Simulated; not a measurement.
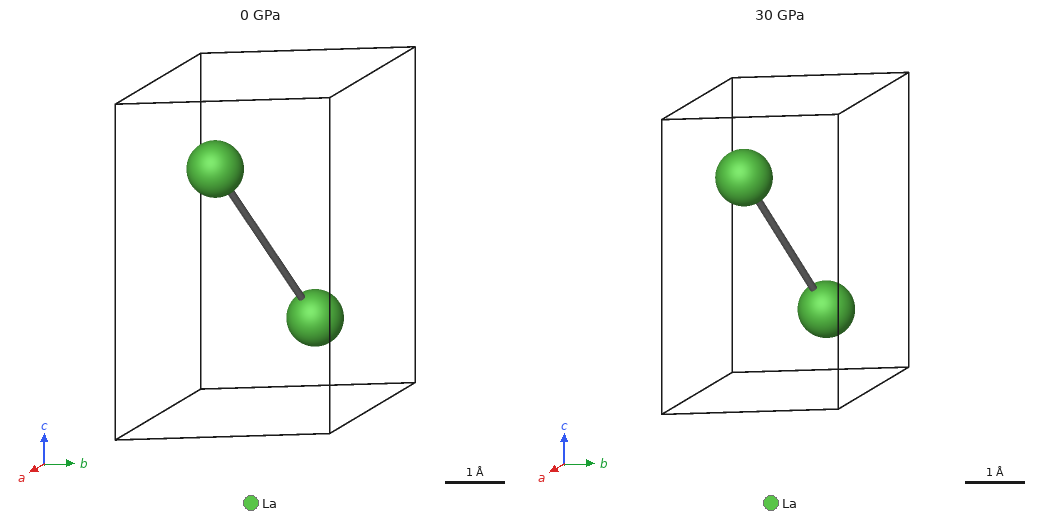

La, hexagonal close-packed (Mg type), space group P6₃/mmc (No. 194), relaxed (cell and atoms) under a series of hydrostatic pressures; the conventional cell is drawn at the lowest and the highest, to one scale (sticks follow a distance rule). The start was a structure as deposited in the Crystallography Open Database. This isn't the form of La at room conditions, which is double hcp.

Alike in all runs: unnamed code; functional PBEsol; potentials built-in PAW; cutoff 420 eV; k mesh 8 × 8 × 5 on the run's cell of 2 atoms; occupations fermi-dirac, width 0.05 eV; no spin polarisation; no spin-orbit coupling.

```tsv
pressure (GPa)	volume (Å³/atom)	a (Å)	c (Å)
0.0	34.768	3.681	5.926
2.0	32.093	3.559	5.851
5.0	?	?	?
10.0	26.012	3.287	5.559
20.0	22.716	3.122	5.383
30.0	20.714	3.033	5.201
```

### Fit a third-order Birch-Murnaghan equation to the rows given and use it to fill in the volume that is left out.

The fit gives V0 = 34.99 Å³/atom, B0 = 17 GPa and B0′ = 4.5, which puts the volume at 5.0 GPa at 28.99 Å³/atom. The run gave volume 29.340 Å³/atom; a 3.450 Å; c 5.692 Å.

### Which axis yields most up to 30 GPa?

The a axis: a −17.6 %, c −12.2 %, against −40.4 % in volume.

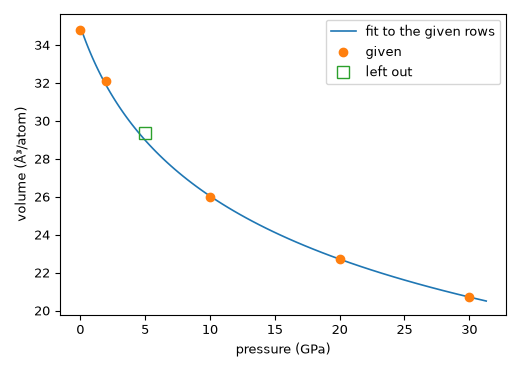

Volume against pressure, with the fit. The structure was kept in its own symmetry, so a change to another phase within this range wouldn't be seen.

Caveat: the plane-wave basis is chosen anew once the cell has moved, so the energies of steps on either side of that aren't comparable.

Time and hardware: 6 timed runs behind this (PBEsol cell relaxation; inputs of 2 atoms) took 4.5 to 12 s of wall time each (median 8.7 s), on 2 threads of Arm Neoverse V2. Launch command: `dft run input.yaml --threads 2 --pin off --max-ram 5632MiB --backend cpu --events-out ev --progress --plain --runs-dir out`. The hosts were shared with other jobs. The program was a development build.
